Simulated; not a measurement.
```
CELL_PARAMETERS angstrom
3.15974 0.00000 0.00000
-1.57987 2.73642 0.00000
0.00000 0.00000 32.29053
ATOMIC_POSITIONS crystal
S 0.33333 0.66667 0.45120
W 0.66667 0.33333 0.50000
S 0.33333 0.66667 0.54880
```

Method: DFT PBE+D3(BJ), spin-orbit coupling, plane waves, PAW.

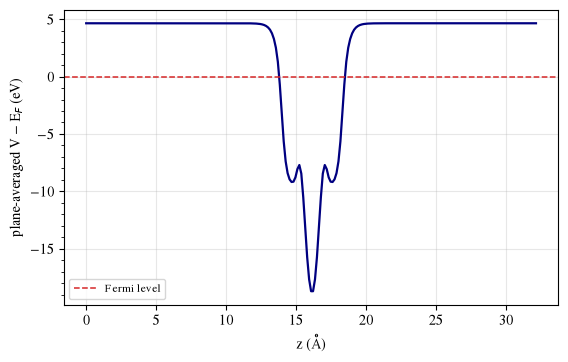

WS$_{2}$ (slab). Plane average of the electrostatic potential energy of an electron across the slab.

In a PAW calculation such maps are meaningful between the atoms, not at the nuclei.

### How far above the Fermi level of the calculation is the vacuum level?

4.6 eV. The slab has a gap, so where the Fermi level lies in it, or at its edge, is a convention, and this isn't a work function in the metallic sense.

### What are the slab's thickness and the vacuum gap?

The outermost nuclei are 3.2 Å apart, in 3 atomic planes; the rest of the cell's height, 29.1 Å, is vacuum.

The PBE+D3(BJ) single point with spin-orbit coupling behind this (3 atoms in its input) needed 94 s of wall time on one thread of AMD EPYC 7R43 (Zen 3), with a peak memory of 0.97 GiB. The host was shared, so the time is rough. The program was a development build.
